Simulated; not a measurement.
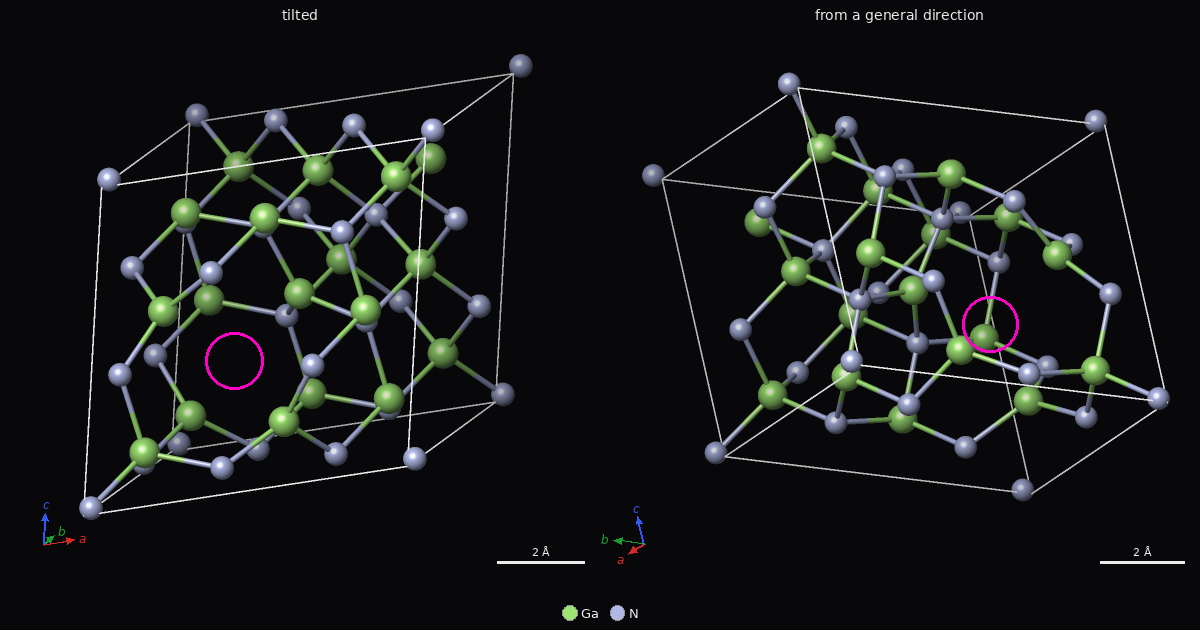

The crystal in a ball-and-stick representation, seen slightly off an axis and from a general direction. One supercell is outlined, and atoms on its boundary appear in each equivalent place. The host is GaN, in a cell of 36 sites, and the cell carries a charge of +3. A ring marks the defect's site.

Spot the defect.

Answer. A nitrogen vacancy. Around the empty site lie four Ga at about 2.3 to 2.4 Å.

Level of theory and settings: DFT PBEsol, scalar-relativistic, plane waves, PAW, a kinetic-energy cutoff of 420 eV, Brillouin-zone sampling on a 2×2×2 mesh, Gaussian smearing of 0.02 eV, collinear spins.

Is there a net spin in the supercell?

Answer. No net moment in this solution.

The atoms were relaxed in the host's cell with DFT PBEsol, scalar-relativistic, plane waves, PAW.

A run of the PBEsol relaxation behind this (35 atoms in its input) took 2.4 min of wall time on 8 threads of Arm Neoverse V1, with a peak memory of 2.9 GiB. The machine was shared, so the time is rough. The program was a development build.
